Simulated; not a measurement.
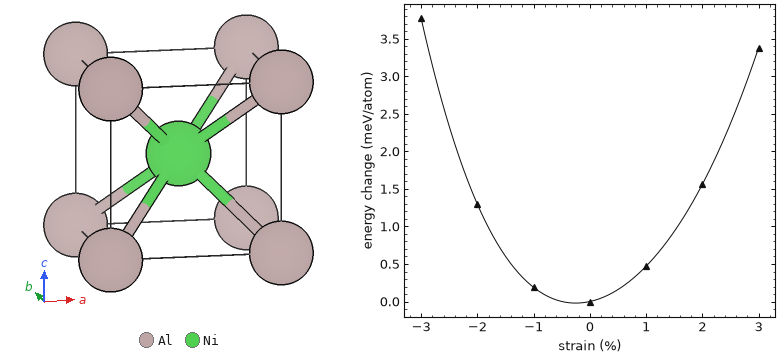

Plotted: energy change against strain for AlNi, space group P4/mmm (No. 123). The cell is drawn beside the plot.

The given structure:
```yaml
crystal:
  lattice:
    - [2.85993, 0.00000, 0.00000]
    - [0.00000, 2.85993, 0.00000]
    - [0.00000, 0.00000, 2.87002]
  atoms:
    - { symbol: Al, position: [0.00000, 0.00000, 0.00000] }
    - { symbol: Ni, position: [0.50000, 0.50000, 0.50000] }
```

Calculation: energy, stress and cell of a relaxed crystal along a series of strains, atoms and what the cell freedom names relaxed within the symmetry; stress is positive in compression; plane waves with PAW datasets, Γ-centred k mesh; energies extrapolated to zero smearing. Level: r2SCAN, no spin polarisation.

- wave cutoff: 500 eV
- k mesh: 18×18×18
- occupations: Gaussian
- smearing width: 0.1 eV
- strain kind: uniaxial along c
- cell freedom: lengths a and b free, angles held

From this curve and the settings, what does the calculation give for the stress zz, volume change and c/a at the same points?

The stress zz falls from 4.07 GPa at strain −3 % to −3.13 GPa at 3 %, and changes sign near 0 %. The volume change rises from −0.70 % at strain −3 % to 0.64 % at 3 %. The c/a rises from 0.9621 at strain −3 % to 1.0457 at 3 %.

| strain (%) | stress zz (GPa) | volume change (%) | c/a |
| --- | --- | --- | --- |
| −3 | 4.07 | −0.70 | 0.9621 |
| −2 | 2.32 | −0.42 | 0.9756 |
| −1 | 0.84 | −0.16 | 0.9893 |
| 0 | −0.17 | 0.00 | 1.0035 |
| 1 | −1.16 | 0.22 | 1.0175 |
| 2 | −2.11 | 0.42 | 1.0316 |
| 3 | −3.13 | 0.64 | 1.0457 |

Limits of the calculation: given cell holds a small stress on this mesh; no spin polarisation, a magnetic state may lie lower.

Wall-clock times with 2 atoms in the input: r2SCAN single point, 14 s on one thread of Intel Xeon 6975P-C (Granite Rapids); r2SCAN cell relaxation (6 runs), 3.5 to 5.2 min each on one thread of Intel Xeon at 2.5 GHz (Skylake/Cascade Lake). Launch command: `dft run input.yaml --threads 1 --pin off --max-ram 2560MiB --backend cpu --events-out ev --progress --plain --runs-dir out`. This isn't a like-for-like benchmark. The hosts were shared, and the program was a development build.
